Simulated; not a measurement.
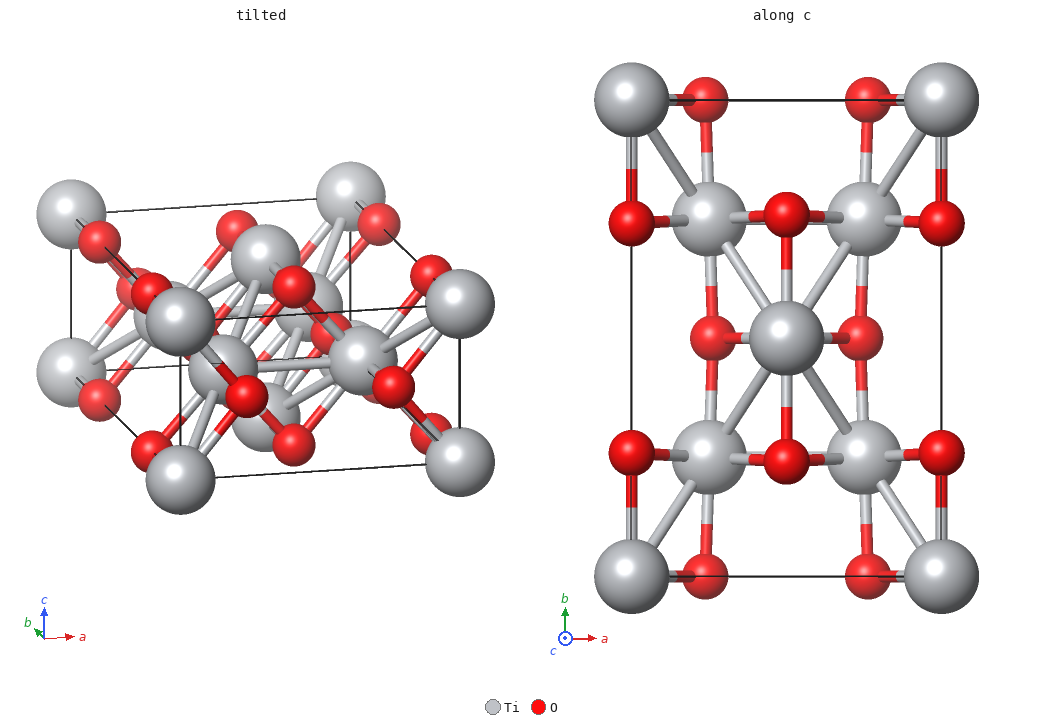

The crystal in a ball-and-stick representation, seen slightly off an axis and along the c axis. The conventional unit cell is outlined; an atom on or near a face, edge or corner is repeated at each equivalent position.

Ti3O4, space group Cmmm (No. 65), a = 5.24 Å, b = 8.06 Å, c = 2.97 Å, α = 90.00°, β = 90.00°, γ = 90.00°.

The calculation: unnamed code, DFT PBEsol, scalar-relativistic, plane waves, PAW, with a basis cut at 420 eV, k-points about 0.18 Å⁻¹ apart, Gaussian smearing of 0.15 eV, no spin polarisation.

### Classify it as metallic or gapped, with the value.

No gap: in this calculation bands cross the Fermi level.

### What is the pressure at this volume?

The computed pressure is 31.1 GPa (compressed: it would expand). The stress isn't hydrostatic: its largest component is 49.2 GPa in size.

Provenance: a structure listed in the Materials Project. The cell was then strained or its atoms displaced on purpose. An electronic-structure calculation with the program was run on it.

At this level of theory the run's own cell isn't at rest (compressed, at 31 GPa and forces up to 1.9 eV/Å), so its distances can differ from those at equilibrium, the more so the softer the solid.

Run time: the PBEsol single point behind this (7 atoms in its input) took 12 s of wall time on 2 threads of Arm Neoverse V2, with a peak memory of 0.55 GiB. Launch command: `dft run input.yaml --threads 2 --pin off --max-ram 5120MiB --backend cpu --events-out ev --progress --plain --runs-dir out`. The host was shared, and the program was a development build.
